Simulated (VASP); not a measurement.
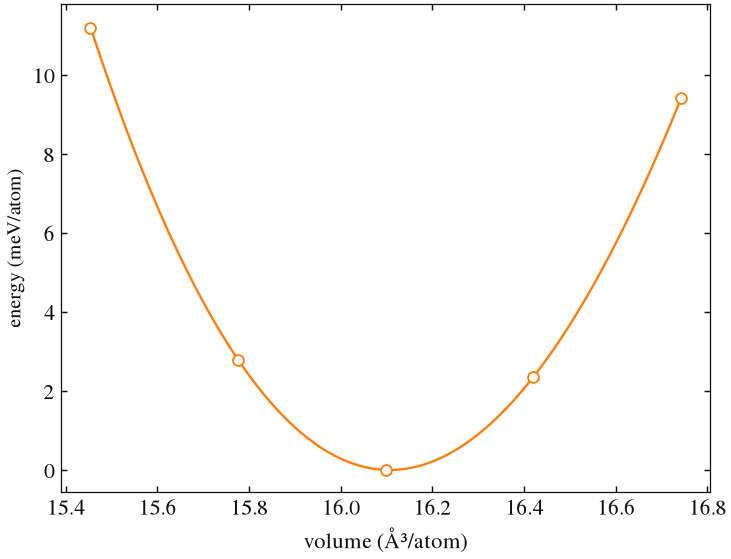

The plot gives the computed energy against volume for Ti, space group P6_3/mmc (No. 194).

Starting cell:
```
CELL_PARAMETERS angstrom
2.86298 0.00000 0.00000
-1.43149 2.47941 0.00000
0.00000 0.00000 4.53559
ATOMIC_POSITIONS crystal
Ti 0.66667 0.33333 0.75000
Ti 0.33333 0.66667 0.25000
```

Method: plane-wave DFT, no spin polarisation; energies at scaled volumes of the given cell, shape and fractions fixed, counted from the fit's minimum, third-order Birch-Murnaghan fit (VASP 6.6.1). Level: LDA.

k mesh 8×8×6; occupations Fermi–Dirac; smearing width 0.05 eV; potentials VASP PAW LDA potentials, recommended; wave cutoff 520 eV.

From this curve and the settings, what does the calculation give for the pressure at the same points?

The pressure falls from 5.65 GPa at volume 15.45 Å³/atom to −4.65 GPa at 16.74 Å³/atom, and changes sign near 16.10 Å³/atom.

```json
{"volume (Å³/atom)": "15.45", "pressure (GPa)": "5.65"}
{"volume (Å³/atom)": "15.78", "pressure (GPa)": "2.71"}
{"volume (Å³/atom)": "16.10", "pressure (GPa)": "0.03"}
{"volume (Å³/atom)": "16.42", "pressure (GPa)": "-2.42"}
{"volume (Å³/atom)": "16.74", "pressure (GPa)": "-4.65"}
```

Limits of the calculation: the atomic fractions, and in a volume scan the shape, are frozen while scaling, which makes layered, chain and framework solids too stiff.

Cost: 5 timed runs behind this (LDA equation of state; inputs of 2 atoms) needed 15 to 76 s of wall time each (median 15 s), on one MPI rank of Intel Xeon Platinum 8259CL (Skylake/Cascade Lake). Launch command: `mpirun -np 1 vasp_std > vasp.out`. The hosts were shared with other jobs.
